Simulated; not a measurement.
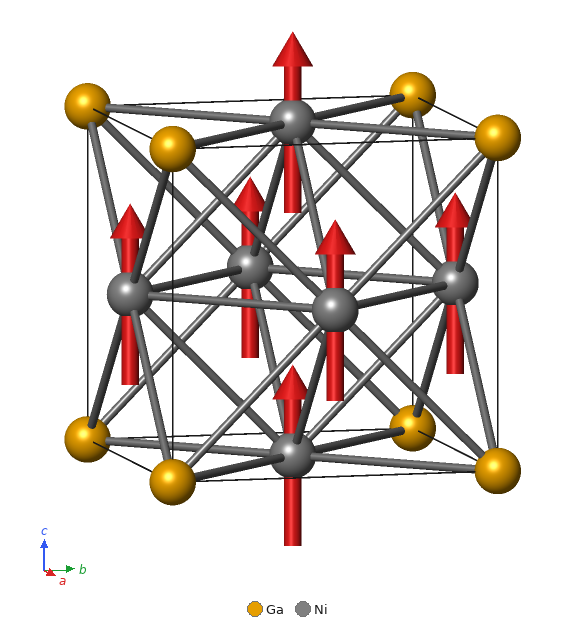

View slightly off an axis, drawn as a ball-and-stick model. The frame is the simulation cell; atoms at its boundary are shown with their periodic copies. Arrows are the site magnetic moments above 0.25 μB; longer means larger, and red and blue are up and down (without spin-orbit coupling the axis itself is arbitrary).

This is the state reached for GaNi$_{3}$. All computed values are from the program, DFT PBE, scalar-relativistic, plane waves, PAW. Settings: plane-wave cutoff 420 eV, a 12×12×12 mesh of k-points, Gaussian smearing of 0.1 eV, collinear spins.

### Name the magnetic order and give the moments.

Ferromagnetic (within this cell). Site moments: 3 Ni +0.3 μB. The net spin moment of the whole cell is 0.9 μB.

The cell started as a structure listed in the Materials Project. The cell was then strained or its atoms displaced on purpose. A calculation with the program used it as input.

At this level of theory the cell isn't at rest (stretched, at -14 GPa), so its distances can differ from those at equilibrium, the more so the softer the solid, and its magnetic state may change on relaxation.

The PBE single point behind this (4 atoms in its input) took 32 s (wall time) on one thread of Intel Xeon Platinum 8259CL (Skylake/Cascade Lake). Command: `dft run input.yaml --threads 1 --pin off --max-ram 2560MiB --backend cpu --events-out ev --progress --plain --runs-dir out`. The host was shared, and the program was a development build.
